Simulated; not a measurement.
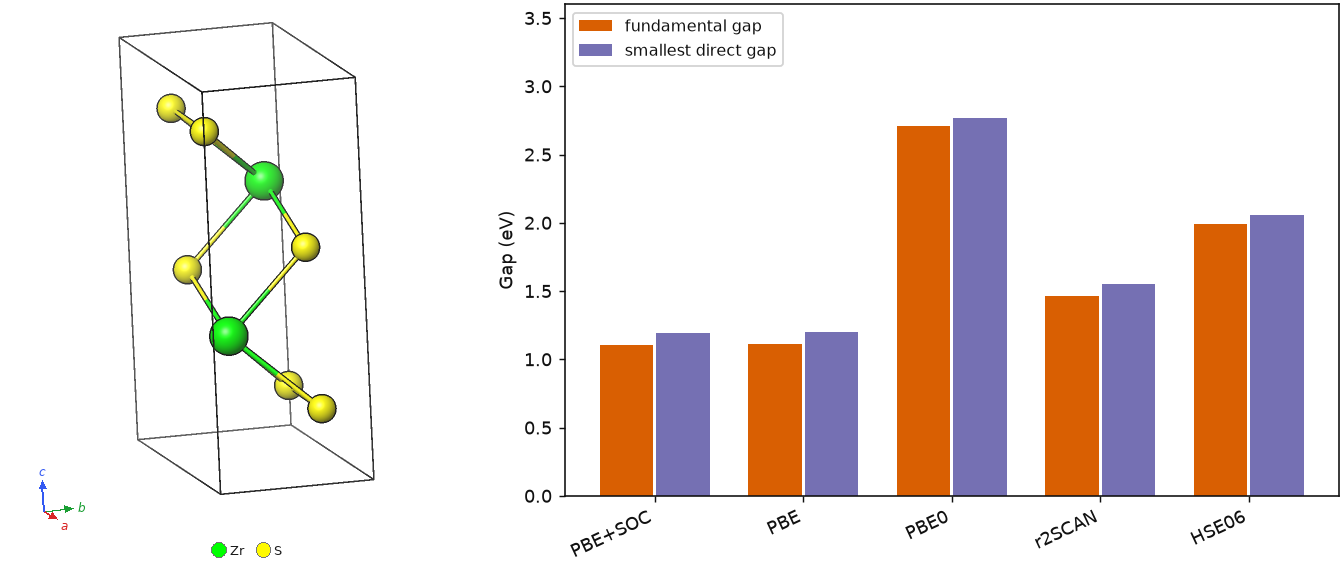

Gaps of ZrS3, space group P2_1/m (No. 11), 8 atoms in the cell, at several levels of theory on one cell (plane waves and PAW; edges over the mesh and the special points).

**How does the gap depend on the level, and does its kind change?**

In rising order: PBE+SOC 1.11 eV, PBE 1.11 eV, r2SCAN 1.46 eV, HSE06 1.99 eV and PBE0 2.71 eV. It is indirect at every level.

Time and hardware: 5 timed runs behind this (inputs of 8 atoms) took 13 s to 1.9 min of wall time each (median 79 s), on 4 threads of Arm Neoverse V1. The hosts were shared with other jobs. The program was a development build.
